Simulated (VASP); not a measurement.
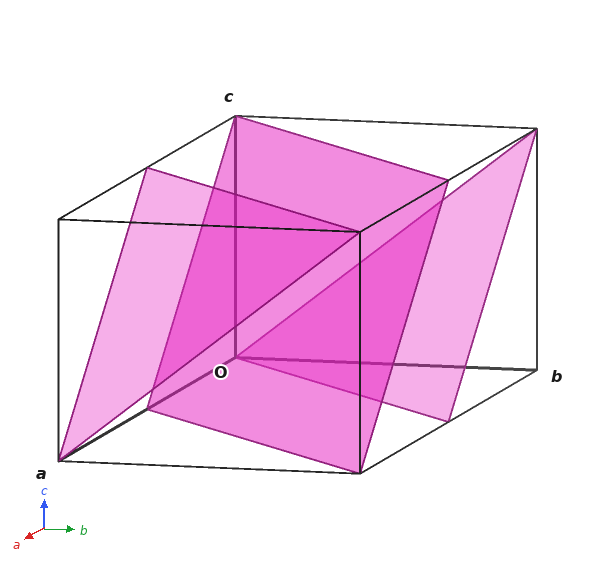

For LaCu₂, an entry of the Crystallography Open Database, as set up for an electronic-structure calculation: every member of one family of equally spaced planes, hx + ky + lz = a whole number, that cuts the unit cell is shaded (one member passes through the origin O). Geometry calculated from the standardised cell; symmetry tolerance 0.002 Å.

a = 4.345 Å, b = 4.345 Å, c = 3.819 Å, α = 90.00°, β = 90.00°, γ = 120.00°.

Index the planes.

Answer. (2 −1 1), in four indices (2 −1 −1 1); the opposite sign names the same planes. The member next to the origin meets the axes a at 1/2, b at −1, c at 1.

What is the spacing?

Answer. d = 1.888 Å.

Run time: the PBE single point behind this (3 atoms in its input) took 50 s (wall time) on one MPI rank of Intel Xeon Platinum 8488C (Sapphire Rapids). Command: `mpirun -np 1 vasp_std > vasp.out`. The host was shared with other jobs.
